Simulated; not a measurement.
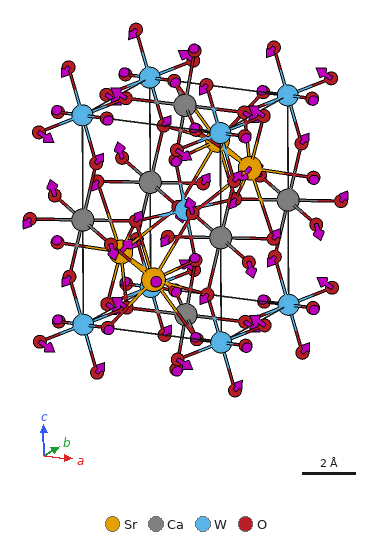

This is a relaxation of a crystal of Sr$_{2}$CaWO$_{6}$ (built on the database structure type). The starting structure is drawn; purple arrows show the displacements (the part carried along by the change of the cell is left out), 50 times their true length.

Style: ball-and-stick. Shown: the reduced cell, from a free direction. Lengths and directions refer to the drawn axes.

Method: DFT, PBE, plane waves, PAW.

The input:
```yaml
crystal:
  lattice:
    - [5.8388323636, 0.0, 0.0]
    - [0.0, 5.945887, 0.0]
    - [-5.8020675718, 0.0, 8.2907998949]
  atoms:
    - { symbol: Sr, position: [0.241298, 0.958369, 0.750921] }
    - { symbol: Sr, position: [0.241298, 0.541631, 0.250921] }
    - { symbol: Sr, position: [0.758702, 0.041631, 0.249079] }
    - { symbol: Sr, position: [0.758702, 0.458369, 0.749079] }
    - { symbol: Ca, position: [0.5, 0.5, 0.0] }
    - { symbol: Ca, position: [0.5, 0.0, 0.5] }
    - { symbol: W, position: [0.0, 0.5, 0.5] }
    - { symbol: W, position: [0.0, 0.0, 0.0] }
    - { symbol: O, position: [0.688184, 0.471811, 0.272873] }
    - { symbol: O, position: [0.688184, 0.028189, 0.772873] }
    - { symbol: O, position: [0.311816, 0.528189, 0.727127] }
    - { symbol: O, position: [0.311816, 0.971811, 0.227127] }
    - { symbol: O, position: [0.772204, 0.688172, 0.541512] }
    - { symbol: O, position: [0.772204, 0.811828, 0.041512] }
    - { symbol: O, position: [0.227796, 0.311828, 0.458488] }
    - { symbol: O, position: [0.227796, 0.188172, 0.958488] }
    - { symbol: O, position: [0.86489, 0.23088, 0.548675] }
    - { symbol: O, position: [0.86489, 0.26912, 0.048675] }
    - { symbol: O, position: [0.13511, 0.76912, 0.451325] }
    - { symbol: O, position: [0.13511, 0.73088, 0.951325] }
kpoints:
  mp_grid: { grid: [6, 4, 4] }
hamiltonian:
  xc: pbe
scf:
  occupations: { method: fermi_dirac, width: 0.02 }
relax:
  f_tol: 0.005
  cell: {}
```

Describe the change and its energy.

After 6 accepted moves (8 points after the start) the energy has fallen by 3.0 meV per atom. The largest force component goes from 0.41 to 0.00028 eV/Å. Pressure: −2.72 GPa at the start and 0.00 GPa at the end. The SCF was repeated twice at an unchanged geometry on a basis and grid sized afresh for the cell, which shifted the energy by 0.5 meV per atom at most. The largest moves relative to the cell, 0.017 Å, are those of Sr1, Sr2, Sr3 and Sr4. Sr1 goes roughly along [−1 3 −1]. Largest moves by element: Sr 0.017 Å, O 0.016 Å. W and Ca stay in place. The volume changes by −1.4 %, with a 5.839 → 5.795 Å (−0.7 %), b 5.946 → 5.932 Å (−0.2 %), c 8.291 → 8.255 Å (−0.4 %). Among the contacts that change: Sr1–O14 2.926 → 2.894 Å, Sr1–O20 2.787 → 2.756 Å, Sr1–O11 2.624 → 2.596 Å, Sr1–Ca5 3.420 → 3.393 Å. The space group stays P2_1/c (No. 14). The run took 25 s on 1 × NVIDIA H100 80GB HBM3 with 2 threads of AMD EPYC 7R13 Processor (Zen 3) (shared host), peak memory 1.3 GiB.
